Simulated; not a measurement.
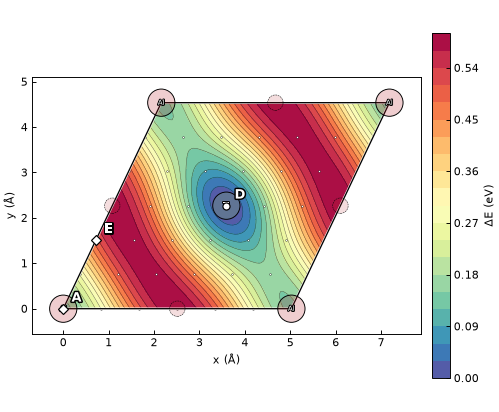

O on a TiAl₃(110) slab cut from the I4/mmm phase, its upper half relaxed before the scan (8 atoms of substrate and one adsorbate in a 1 × 1 cell). O is moved over the surface cell at a fixed height above a rigid substrate; the origin of the map has the adsorbate above Al8; the height is held at 3.00 Å. Places are given modulo a cell vector. The map is drawn in real space over the plane of the surface. The scan uses a 6 × 6 grid; 13 points were computed and 23 follow by symmetry. All energies are given in eV relative to the lowest grid point. The runs have no spin polarisation, so an open-shell adsorbate far from the surface lies too high. With one adsorbate in each 1 × 1 cell, its nearest image is 5.0 Å away, so neighbouring adsorbates interact. At a fixed height the lowest place need not be the adsorption site. All numbers below come from an electronic-structure code, DFT PBE+D3(BJ), scalar-relativistic, plane waves, PAW. Settings: cutoff 420 eV, k-mesh 6×6×1, gaussian smearing 0.1 eV, no spin polarisation.

The picture shows filled contours, dots at the grid points, labelled circles for the atoms of the top layer and small ones for the second layer, the outline of one cell of the plane, lettered points. Between grid points the surface is interpolated.

Q: Is D the lowest point of the computed grid?

A: Yes. D, at the top site over a surface Ti atom, (3/6, 3/6) of the cell vectors, has the lowest energy of the grid.

Q: What kind of point is each of A, D, E: minimum, saddle, maximum or slope?

A: A: minimum; D: minimum; E: on a slope. (In these two coordinates alone; a stationary point may lie a little off the grid point.)

PAW datasets: the set soft_1.

A run of the calculation behind this (9 atoms in its input) needed 10 min on one thread of Arm Neoverse V2. The command was `dft run input.yaml --threads 1 --pin off --max-ram 3072MiB --backend cpu --events-out ev --progress --plain --runs-dir out`. The host was shared, and the program was a development build.
